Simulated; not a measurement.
K3Sb: molecular dynamics (part 1 of 2)

The run: molecular dynamics of K3Sb (P6₃/mmc, 16 atoms in the cell). Method and program: DFT PBE, scalar-relativistic, plane waves, PAW, no spin polarisation.

The structure derives from an entry of the Crystallography Open Database. Some settings of this run were made unusual or wrong on purpose.

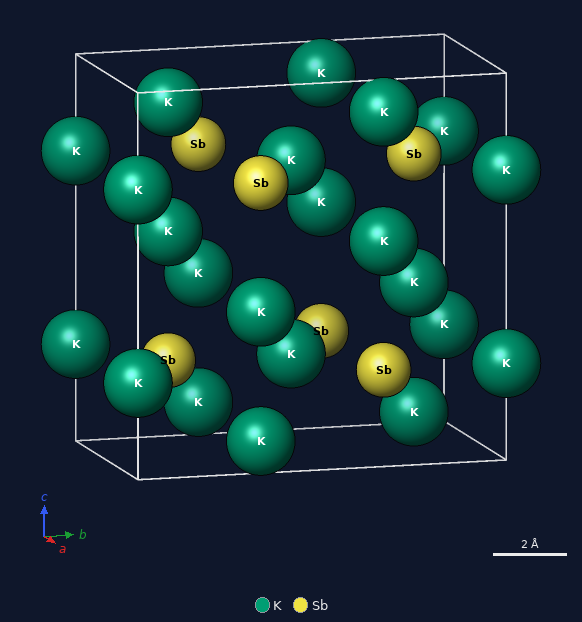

The starting structure (spheres-only view of the cell of the calculation, seen slightly off an axis).

The input
```yaml
crystal:
  lattice:
    - [3.0521420332, 5.2864650735, 0.0]
    - [-9.1564260998, 5.2864650735, 0.0]
    - [0.0, 0.0, 10.833713505]
  atoms:
    - { symbol: K, position: [0.0, 0.0, 0.25] }
    - { symbol: K, position: [0.5, 0.5, 0.25] }
    - { symbol: K, position: [0.0, 0.0, 0.75] }
    - { symbol: K, position: [0.5, 0.5, 0.75] }
    - { symbol: K, position: [0.5, 0.1666666667, 0.583] }
    - { symbol: K, position: [1.0, 0.6666666667, 0.583] }
    - { symbol: K, position: [0.5, 0.8333333333, 0.083] }
    - { symbol: K, position: [0.0, 0.3333333333, 0.083] }
    - { symbol: K, position: [0.5, 0.1666666667, 0.917] }
    - { symbol: K, position: [1.0, 0.6666666667, 0.917] }
    - { symbol: K, position: [0.5, 0.8333333333, 0.417] }
    - { symbol: K, position: [0.0, 0.3333333333, 0.417] }
    - { symbol: Sb, position: [0.5, 0.1666666667, 0.25] }
    - { symbol: Sb, position: [1.0, 0.6666666667, 0.25] }
    - { symbol: Sb, position: [0.5, 0.8333333333, 0.75] }
    - { symbol: Sb, position: [0.0, 0.3333333333, 0.75] }
basis:
  ecutwfc: 420
kpoints:
  mp_grid: { grid: [2, 1, 1], shift: [0.5, 0.0, 0.0] }
hamiltonian:
  xc: pbe
scf:
  occupations: { method: fermi_dirac, width: 0.1034 }
  lower_state_search: "off"
  convergence: { dr2_threshold: 1.0e-07 }
output:
  forces: true
  stress: true
md:
  timestep: 12.0
  n_steps: 30
  ensemble: nve
  temperature: 1200.0
  initial_velocities: maxwell_boltzmann
  seed: 79680
```

Launch command:
```bash
dft run input.yaml --threads 4 --pin off --max-ram 5120MiB --backend cpu --events-out ev --progress --plain --runs-dir out
```

What the program printed
```
Warning: md: disabling space-group detection — thermal motion breaks the input geometry's symmetry, so no spatial operation reduces the k-mesh or symmetrises the density; time reversal is kept, so that k and −k are solved as one point where they differ and the mesh holds both, and exact exchange and, on two spinor components, a DFT+U term hold to it where the run has them: on two components no moment then forms, and a state that bears one, which a typed moment (crystal.atoms[].spin; refused beside efield: under a hybrid functional) reaches, can lie lower, under hf by electronvolts; crystal.symmetry.detect: false (a key that needs symmetry detection or time reversal refuses this as the deck is read) with time_reversal: false beside it drops time reversal too
Warning: output.stress: scf.convergence.dr2_threshold = 1e-7 eV (the SCF's general default) is looser than the 1.6e-9 eV advised for a printed stress (1e-10 eV for each atom of the cell: 16). What an SCF threshold leaves in a stress goes as its square root, and in the free energy as the threshold itself, and one threshold admits the most on a small cell: of the crystals measured, under no hybrid functional and no lock of the moments, on runs that ended without the residual-converged pass, on stresses that held no estimate of that error, the worst erred by over 100 MPa in a component at 1e-7 eV an atom and by under 5 at 1e-10. Set scf.convergence.dr2_threshold to 1.6e-9 eV or tighter. The threshold is an SCF's pass mark: one that does not reach it within its budget of iterations ends unconverged, or closes short of it on a stop that the run arms, and scf.convergence.dr2_threshold's page says what that costs each kind of run
Engine: dft, aarch64-unknown-linux-gnu
Pseudopotentials: kind: paw
Pseudopotential: K, paw, valence charge 9, recommended cutoff 420 eV (normal), K.paw
Pseudopotential: Sb, paw, valence charge 15, recommended cutoff 420 eV (normal), Sb.paw
Functional definition: PBE
  parameter kappa = 0.804
  parameter beta = 0.06672455060314922
  exchange = pbe_x(kappa = kappa, mu = beta*pi^2/3)
  correlation = pbe_c(beta = beta)
Crystal: 16 atoms, lattice volume = 699.210 Å³
Basis set: ecut = 420 eV, 13659 PW (Γ), exchange–correlation on 90×144×150 points (8 copies of the dense FFT grid, shifted against one another)
Bands: 101, of which v1, the nominal top of the filled ones, is band 84 counted from 1 (83 counted from 0)
Symmetry: 1 space group operations
k-points: 1 of 2 (time reversal used)
Non-local potential: K, projectors of the file, l = 0: 3, l = 1: 2, l = 2: 2
Non-local potential: Sb, projectors of the file, l = 0: 2, l = 1: 2, l = 2: 2, l = 3: 2
PAW form: soft (Blöchl's): semilocal exchange-correlation on the pseudo side does not see the compensation charge
PAW one-centre angular grid: K, 110 points (default); XC on 64 Gauss nodes
PAW one-centre angular grid: Sb, 590 points (default); XC on 64 Gauss nodes
Initial density: superposition of atomic densities (neutral atoms: chi_scale 0, normalization atom), corrected by the library's trained network
Initial wavefunctions: pseudopotential atomic-orbital guess
Functional: x = pbe(κ = 0.804, μ = 0.2195149727645171), c = pbe(β = 0.06672455060314922)
SCF iter   1: F=—  HF=-44398.332631 eV  |F-HF|=—  |Δ(HF+E_count)|=         —  Δρ=2.00e-3  dr2=7.13e-2  ethr=1.77e-3  ⟨swp⟩=10.0  Hψ=502  notcnv=0
preconditioner: auto → Resta (q_TF=auto, 2.151 Å⁻¹)  ε∞=2.1  [insulator: Δε(μ)=1.262 eV  Ē_g=13.518 eV  σ=0.103 eV  W_gap=1.00  n_scr=128 (ndim 8)  ℏωp=14.3 eV  f_vac=0.096  D(μ)=0.14/eV (n_scr^D=0)  ε∞_Penn≈2.1]
SCF iter   2: F=—  HF=-44398.320665 eV  |F-HF|=—  |Δ(HF+E_count)|=   1.20e-2  Δρ=7.63e-4  dr2=7.42e-3  ethr=4.24e-5  ⟨swp⟩=2.0  Hψ=131  notcnv=0
SCF iter   3: F=—  HF=-44398.321478 eV  |F-HF|=—  |Δ(HF+E_count)|=   8.12e-4  Δρ=2.93e-4  dr2=1.12e-3  ethr=4.42e-6  ⟨swp⟩=2.0  Hψ=118  notcnv=0
SCF iter   4: F=—  HF=-44398.322275 eV  |F-HF|=—  |Δ(HF+E_count)|=   7.97e-4  Δρ=6.95e-5  dr2=8.79e-5  ethr=6.66e-7  ⟨swp⟩=2.0  Hψ=118  notcnv=0
SCF iter   5: F=—  HF=-44398.322004 eV  |F-HF|=—  |Δ(HF+E_count)|=   2.71e-4  Δρ=2.57e-5  dr2=2.12e-5  ethr=5.23e-8  ⟨swp⟩=2.0  Hψ=172  notcnv=0
SCF iter   6: F=—  HF=-44398.322008 eV  |F-HF|=—  |Δ(HF+E_count)|=   4.67e-6  Δρ=1.21e-5  dr2=7.67e-6  ethr=1.26e-8  ⟨swp⟩=2.0  Hψ=173  notcnv=0
SCF iter   7: F=—  HF=-44398.322008 eV  |F-HF|=—  |Δ(HF+E_count)|=   3.83e-7  Δρ=4.39e-6  dr2=4.33e-7  ethr=4.56e-9  ⟨swp⟩=2.0  Hψ=113  notcnv=0
SCF iter   8: F=—  HF=-44398.322008 eV  |F-HF|=—  |Δ(HF+E_count)|=   1.99e-7  Δρ=2.38e-6  dr2=1.95e-7  ethr=5.95e-11  ⟨swp⟩=5.0  Hψ=340  notcnv=0
SCF iter   9: F=-44398.322008 eV  HF=-44398.322008 eV  |F-HF|=1.56e-9  |Δ(HF+E_count)|=   1.22e-9  Δρ=7.21e-7  dr2=9.04e-9  ethr=5.95e-11  ⟨swp⟩=5.0  Hψ=281  notcnv=0
SCF 1 converged in 9 iterations: F = -44398.322008 eV  dr2 = 9.04e-9
  greatest PAW one-centre occupation: 0.995 electrons in one spin orbital (limit 2), on the Sb atom at site 15 (counted from 0), in its partial waves of l = 2
md step     0: t =     0.00 fs  T =  1200.0 K  F+E_penalty+E_count = -44398.32200830 eV  E_kin = 2.326680 eV  conserved = -44395.99532832 eV  P_inst = 0.4954 GPa  (9 SCF iters)
Initial density: handed on by an earlier stage of this run
Initial wavefunctions: those handed on with the density
iter 1 solved again at ethr=7.46e-5 eV; its pass at ethr=3.10e-3 eV (dr2=1.25e-1 eV) is discarded
SCF iter   1: F=—  HF=-44398.255432 eV  |F-HF|=—  |Δ(HF+E_count)|=         —  Δρ=3.33e-3  dr2=1.24e-1  ethr=7.46e-5  ⟨swp⟩=1.0  Hψ=629  notcnv=0
preconditioner: auto → Resta (q_TF=auto, 2.151 Å⁻¹)  ε∞=2.1  [insulator: Δε(μ)=1.267 eV  Ē_g=13.507 eV  σ=0.103 eV  W_gap=1.00  n_scr=128 (ndim 8)  ℏωp=14.3 eV  f_vac=0.097  D(μ)=0.13/eV (n_scr^D=0)  ε∞_Penn≈2.1]
SCF iter   2: F=—  HF=-44398.217843 eV  |F-HF|=—  |Δ(HF+E_count)|=   3.76e-2  Δρ=1.02e-3  dr2=8.46e-3  ethr=7.39e-5  ⟨swp⟩=2.0  Hψ=169  notcnv=0
SCF iter   3: F=—  HF=-44398.216390 eV  |F-HF|=—  |Δ(HF+E_count)|=   1.45e-3  Δρ=4.37e-4  dr2=1.40e-3  ethr=5.04e-6  ⟨swp⟩=2.0  Hψ=132  notcnv=0
SCF iter   4: F=—  HF=-44398.216404 eV  |F-HF|=—  |Δ(HF+E_count)|=   1.36e-5  Δρ=1.74e-4  dr2=2.55e-4  ethr=8.34e-7  ⟨swp⟩=3.0  Hψ=173  notcnv=0
SCF iter   5: F=—  HF=-44398.216457 eV  |F-HF|=—  |Δ(HF+E_count)|=   5.31e-5  Δρ=4.25e-5  dr2=3.94e-5  ethr=1.52e-7  ⟨swp⟩=2.0  Hψ=114  notcnv=0
SCF iter   6: F=—  HF=-44398.216254 eV  |F-HF|=—  |Δ(HF+E_count)|=   2.03e-4  Δρ=1.72e-5  dr2=6.23e-6  ethr=2.34e-8  ⟨swp⟩=3.0  Hψ=171  notcnv=0
SCF iter   7: F=—  HF=-44398.216259 eV  |F-HF|=—  |Δ(HF+E_count)|=   4.80e-6  Δρ=7.37e-6  dr2=1.72e-6  ethr=3.71e-9  ⟨swp⟩=3.0  Hψ=174  notcnv=0
SCF iter   8: F=—  HF=-44398.216260 eV  |F-HF|=—  |Δ(HF+E_count)|=   4.12e-7  Δρ=2.39e-6  dr2=1.09e-7  ethr=1.03e-9  ⟨swp⟩=2.0  Hψ=167  notcnv=0
SCF iter   9: F=-44398.216260 eV  HF=-44398.216260 eV  |F-HF|=2.62e-10  |Δ(HF+E_count)|=   5.35e-8  Δρ=1.03e-6  dr2=2.00e-8  ethr=5.95e-11  ⟨swp⟩=5.0  Hψ=289  notcnv=0
SCF 2 converged in 9 iterations: F = -44398.216260 eV  dr2 = 2.00e-8
  greatest PAW one-centre occupation: 0.995 electrons in one spin orbital (limit 2), on the Sb atom at site 12 (counted from 0), in its partial waves of l = 2
md step     1: t =    12.00 fs  T =  1145.7 K  F+E_penalty+E_count = -44398.21625965 eV  E_kin = 2.221338 eV  conserved = -44395.99492127 eV  P_inst = 0.5079 GPa  (9 SCF iters)
[... from here on the SCF iterations and repeated set-up lines of each step are left out, up to the last step ...]
SCF 3 converged in 9 iterations: F = -44397.946874 eV  dr2 = 2.04e-8
md step     2: t =    24.00 fs  T =  1008.1 K  F+E_penalty+E_count = -44397.94687382 eV  E_kin = 1.954646 eV  conserved = -44395.99222748 eV  P_inst = 0.5694 GPa  (9 SCF iters)
SCF 4 converged in 9 iterations: F = -44397.563590 eV  dr2 = 2.01e-8
md step     3: t =    36.00 fs  T =   813.0 K  F+E_penalty+E_count = -44397.56359010 eV  E_kin = 1.576295 eV  conserved = -44395.98729502 eV  P_inst = 0.6673 GPa  (9 SCF iters)
SCF 5 converged in 9 iterations: F = -44397.150912 eV  dr2 = 1.80e-8
md step     4: t =    48.00 fs  T =   603.3 K  F+E_penalty+E_count = -44397.15091237 eV  E_kin = 1.169721 eV  conserved = -44395.98119158 eV  P_inst = 0.7766 GPa  (9 SCF iters)
SCF 6 converged in 5 iterations: F = -44396.809314 eV  dr2 = 6.75e-8
md step     5: t =    60.00 fs  T =   429.8 K  F+E_penalty+E_count = -44396.80931440 eV  E_kin = 0.833271 eV  conserved = -44395.97604340 eV  P_inst = 0.8667 GPa  (5 SCF iters)
SCF 7 converged in 4 iterations: F = -44396.621374 eV  dr2 = 8.29e-8
md step     6: t =    72.00 fs  T =   333.8 K  F+E_penalty+E_count = -44396.62137373 eV  E_kin = 0.647278 eV  conserved = -44395.97409592 eV  P_inst = 0.9121 GPa  (4 SCF iters)
SCF 8 converged in 4 iterations: F = -44396.617418 eV  dr2 = 6.30e-8
md step     7: t =    84.00 fs  T =   330.6 K  F+E_penalty+E_count = -44396.61741826 eV  E_kin = 0.640993 eV  conserved = -44395.97642552 eV  P_inst = 0.9036 GPa  (4 SCF iters)
SCF 9 converged in 4 iterations: F = -44396.760543 eV  dr2 = 4.76e-8
md step     8: t =    96.00 fs  T =   401.6 K  F+E_penalty+E_count = -44396.76054252 eV  E_kin = 0.778653 eV  conserved = -44395.98188915 eV  P_inst = 0.8525 GPa  (4 SCF iters)
SCF 10 converged in 4 iterations: F = -44396.965092 eV  dr2 = 7.18e-8
md step     9: t =   108.00 fs  T =   504.2 K  F+E_penalty+E_count = -44396.96509181 eV  E_kin = 0.977541 eV  conserved = -44395.98755040 eV  P_inst = 0.7846 GPa  (4 SCF iters)
SCF 11 converged in 7 iterations: F = -44397.140531 eV  dr2 = 8.26e-8
md step    10: t =   120.00 fs  T =   592.9 K  F+E_penalty+E_count = -44397.14053115 eV  E_kin = 1.149623 eV  conserved = -44395.99090794 eV  P_inst = 0.7266 GPa  (7 SCF iters)
SCF 12 converged in 4 iterations: F = -44397.229956 eV  dr2 = 9.77e-8
md step    11: t =   132.00 fs  T =   638.9 K  F+E_penalty+E_count = -44397.22995622 eV  E_kin = 1.238708 eV  conserved = -44395.99124822 eV  P_inst = 0.6947 GPa  (4 SCF iters)
SCF 13 converged in 5 iterations: F = -44397.223247 eV  dr2 = 2.60e-8
md step    12: t =   144.00 fs  T =   636.5 K  F+E_penalty+E_count = -44397.22324662 eV  E_kin = 1.234049 eV  conserved = -44395.98919744 eV  P_inst = 0.6917 GPa  (5 SCF iters)
SCF 14 converged in 5 iterations: F = -44397.148770 eV  dr2 = 1.76e-8
md step    13: t =   156.00 fs  T =   599.7 K  F+E_penalty+E_count = -44397.14876991 eV  E_kin = 1.162768 eV  conserved = -44395.98600214 eV  P_inst = 0.7103 GPa  (5 SCF iters)
SCF 15 converged in 5 iterations: F = -44397.054166 eV  dr2 = 2.81e-8
md step    14: t =   168.00 fs  T =   552.4 K  F+E_penalty+E_count = -44397.05416628 eV  E_kin = 1.071063 eV  conserved = -44395.98310324 eV  P_inst = 0.7381 GPa  (5 SCF iters)
SCF 16 converged in 5 iterations: F = -44396.983803 eV  dr2 = 2.02e-8
md step    15: t =   180.00 fs  T =   516.9 K  F+E_penalty+E_count = -44396.98380271 eV  E_kin = 1.002140 eV  conserved = -44395.98166315 eV  P_inst = 0.7638 GPa  (5 SCF iters)
SCF 17 converged in 5 iterations: F = -44396.960760 eV  dr2 = 1.90e-8
md step    16: t =   192.00 fs  T =   504.8 K  F+E_penalty+E_count = -44396.96075969 eV  E_kin = 0.978825 eV  conserved = -44395.98193445 eV  P_inst = 0.7816 GPa  (5 SCF iters)
SCF 18 converged in 5 iterations: F = -44396.982483 eV  dr2 = 2.98e-8
md step    17: t =   204.00 fs  T =   515.4 K  F+E_penalty+E_count = -44396.98248262 eV  E_kin = 0.999318 eV  conserved = -44395.98316488 eV  P_inst = 0.7929 GPa  (5 SCF iters)
SCF 19 converged in 5 iterations: F = -44397.030854 eV  dr2 = 2.97e-8
md step    18: t =   216.00 fs  T =   539.7 K  F+E_penalty+E_count = -44397.03085394 eV  E_kin = 1.046395 eV  conserved = -44395.98445926 eV  P_inst = 0.8017 GPa  (5 SCF iters)
SCF 20 converged in 5 iterations: F = -44397.085461 eV  dr2 = 4.95e-8
md step    19: t =   228.00 fs  T =   567.4 K  F+E_penalty+E_count = -44397.08546144 eV  E_kin = 1.100132 eV  conserved = -44395.98532943 eV  P_inst = 0.8114 GPa  (5 SCF iters)
SCF 21 converged in 8 iterations: F = -44397.131672 eV  dr2 = 6.31e-8
md step    20: t =   240.00 fs  T =   591.0 K  F+E_penalty+E_count = -44397.13167186 eV  E_kin = 1.145987 eV  conserved = -44395.98568506 eV  P_inst = 0.8230 GPa  (8 SCF iters)
SCF 22 converged in 5 iterations: F = -44397.162266 eV  dr2 = 4.27e-8
md step    21: t =   252.00 fs  T =   606.7 K  F+E_penalty+E_count = -44397.16226635 eV  E_kin = 1.176412 eV  conserved = -44395.98585452 eV  P_inst = 0.8360 GPa  (5 SCF iters)
SCF 23 converged in 5 iterations: F = -44397.173256 eV  dr2 = 3.84e-8
md step    22: t =   264.00 fs  T =   612.3 K  F+E_penalty+E_count = -44397.17325633 eV  E_kin = 1.187181 eV  conserved = -44395.98607571 eV  P_inst = 0.8498 GPa  (5 SCF iters)
SCF 24 converged in 5 iterations: F = -44397.161165 eV  dr2 = 2.53e-8
md step    23: t =   276.00 fs  T =   606.1 K  F+E_penalty+E_count = -44397.16116513 eV  E_kin = 1.175249 eV  conserved = -44395.98591617 eV  P_inst = 0.8645 GPa  (5 SCF iters)
SCF 25 converged in 5 iterations: F = -44397.128772 eV  dr2 = 6.29e-8
md step    24: t =   288.00 fs  T =   589.9 K  F+E_penalty+E_count = -44397.12877174 eV  E_kin = 1.143852 eV  conserved = -44395.98491975 eV  P_inst = 0.8791 GPa  (5 SCF iters)
SCF 26 converged in 5 iterations: F = -44397.090581 eV  dr2 = 6.32e-8
md step    25: t =   300.00 fs  T =   570.9 K  F+E_penalty+E_count = -44397.09058129 eV  E_kin = 1.107005 eV  conserved = -44395.98357619 eV  P_inst = 0.8896 GPa  (5 SCF iters)
SCF 27 converged in 5 iterations: F = -44397.065729 eV  dr2 = 1.83e-8
md step    26: t =   312.00 fs  T =   558.5 K  F+E_penalty+E_count = -44397.06572877 eV  E_kin = 1.082843 eV  conserved = -44395.98288603 eV  P_inst = 0.8913 GPa  (5 SCF iters)
SCF 28 converged in 5 iterations: F = -44397.064279 eV  dr2 = 3.62e-8
md step    27: t =   324.00 fs  T =   557.6 K  F+E_penalty+E_count = -44397.06427946 eV  E_kin = 1.081172 eV  conserved = -44395.98310769 eV  P_inst = 0.8821 GPa  (5 SCF iters)
SCF 29 converged in 5 iterations: F = -44397.083328 eV  dr2 = 5.89e-8
md step    28: t =   336.00 fs  T =   567.2 K  F+E_penalty+E_count = -44397.08332817 eV  E_kin = 1.099747 eV  conserved = -44395.98358091 eV  P_inst = 0.8640 GPa  (5 SCF iters)
SCF 30 converged in 4 iterations: F = -44397.115561 eV  dr2 = 9.89e-8
md step    29: t =   348.00 fs  T =   583.8 K  F+E_penalty+E_count = -44397.11556145 eV  E_kin = 1.131842 eV  conserved = -44395.98371975 eV  P_inst = 0.8387 GPa  (4 SCF iters)
iter 1 solved again at ethr=3.74e-5 eV; its pass at ethr=3.10e-3 eV (dr2=6.28e-2 eV) is discarded
SCF iter   1: F=—  HF=-44397.177422 eV  |F-HF|=—  |Δ(HF+E_count)|=         —  Δρ=2.59e-3  dr2=6.27e-2  ethr=3.74e-5  ⟨swp⟩=1.0  Hψ=639  notcnv=0
preconditioner: auto → Resta (q_TF=auto, 2.151 Å⁻¹)  ε∞=2.1  [insulator: Δε(μ)=1.072 eV  Ē_g=13.472 eV  σ=0.103 eV  W_gap=0.99  n_scr=128 (ndim 8)  ℏωp=14.3 eV  f_vac=0.085  D(μ)=0.26/eV (n_scr^D=0)  ε∞_Penn≈2.1]
SCF iter   2: F=—  HF=-44397.158222 eV  |F-HF|=—  |Δ(HF+E_count)|=   1.92e-2  Δρ=8.93e-4  dr2=4.68e-3  ethr=3.73e-5  ⟨swp⟩=2.0  Hψ=173  notcnv=0
SCF iter   3: F=—  HF=-44397.157429 eV  |F-HF|=—  |Δ(HF+E_count)|=   7.92e-4  Δρ=3.59e-4  dr2=7.47e-4  ethr=2.78e-6  ⟨swp⟩=2.0  Hψ=173  notcnv=0
SCF iter   4: F=—  HF=-44397.157485 eV  |F-HF|=—  |Δ(HF+E_count)|=   5.57e-5  Δρ=9.66e-5  dr2=2.92e-4  ethr=4.44e-7  ⟨swp⟩=3.0  Hψ=174  notcnv=0
SCF iter   5: F=—  HF=-44397.157458 eV  |F-HF|=—  |Δ(HF+E_count)|=   2.73e-5  Δρ=2.93e-5  dr2=1.49e-5  ethr=1.74e-7  ⟨swp⟩=2.0  Hψ=113  notcnv=0
SCF iter   6: F=—  HF=-44397.157275 eV  |F-HF|=—  |Δ(HF+E_count)|=   1.83e-4  Δρ=1.34e-5  dr2=2.77e-6  ethr=8.89e-9  ⟨swp⟩=3.0  Hψ=174  notcnv=0
SCF iter   7: F=—  HF=-44397.157277 eV  |F-HF|=—  |Δ(HF+E_count)|=   1.40e-6  Δρ=5.09e-6  dr2=4.49e-7  ethr=1.65e-9  ⟨swp⟩=3.0  Hψ=171  notcnv=0
SCF iter   8: F=-44397.157277 eV  HF=-44397.157277 eV  |F-HF|=4.15e-9  |Δ(HF+E_count)|=   1.39e-7  Δρ=1.52e-6  dr2=4.00e-8  ethr=5.95e-11  ⟨swp⟩=5.0  Hψ=301  notcnv=0
SCF 31 converged in 8 iterations: F = -44397.157277 eV  dr2 = 4.00e-8
md step    30: t =   360.00 fs  T =   605.3 K  F+E_penalty+E_count = -44397.15727688 eV  E_kin = 1.173565 eV  conserved = -44395.98371180 eV  P_inst = 0.8056 GPa  (8 SCF iters)
```

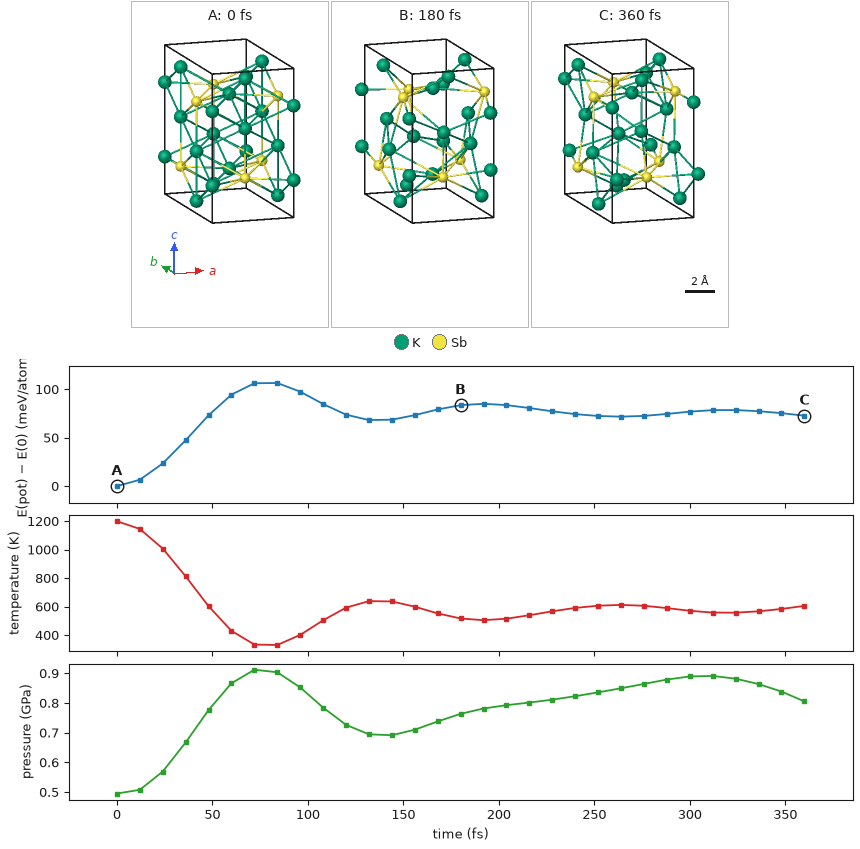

Frames of the molecular dynamics (ball-and-stick, simulation cell, seen slightly off an axis) above the curves, on which the letters mark them. The trajectory kept here has 31 frames over 360 fs. The temperature starts at 1200 K, ranges from 331 to 1200 K and averages 568 K over the second half. The potential energy ends 72.8 meV/atom above its first value. The conserved quantity stays within 1.3 meV/atom. With the common drift removed, the root-mean-square displacement is 0.51 Å, and K8 has moved furthest (1.02 Å).

```
SCF converged after 8 iterations
Free energy (F): -44397.157277 eV
Harris-Foulkes:  -44397.157277 eV  (|F-HF|=4.15e-9)
Internal energy: -44397.139782 eV  (E = F + TS)
E sigma→0 (E₀):  -44397.148530 eV
Entropy (-TS):   -0.017494 eV (-1.093 meV/atom)
Fermi energy:    4.262296 eV
--- Per-component energies (eV) ---
  E_band       = -2307.913047
  E_kinetic    = 3873.367975
  E_local      = -16195.184784  (includes V_loc(G=0)·N_el)
  E_nonlocal   = 1606.007188
  E_hartree    = 6550.672113
  E_xc         = -2172.184707
  E_vxc        = -2359.317050  (∫ρ·V_xc dr)
  E_paw        = -27688.745343  (= ΣΔE_a)
  E_vpaw       = -2334.128383  (= ΣTr[D̂ρ^β])
  E_aug_tail   = -0.000046  (compensation charges beyond the density's cutoff)
  E_ewald      = -10371.072179
  E_smearing   = -0.017494  (= −TS)
  E_closure    = -0.000000  (closes the sum)
  Σ components = -44397.157277   (vs F -44397.157277, Δ=0.00e0)
```

Run time: the PBE dynamics run behind this (16 atoms in its input) took 2.3 min of wall time on 4 threads of Arm Neoverse N1, with a peak memory of 0.85 GiB. The host was shared with other jobs. The program was a development build.
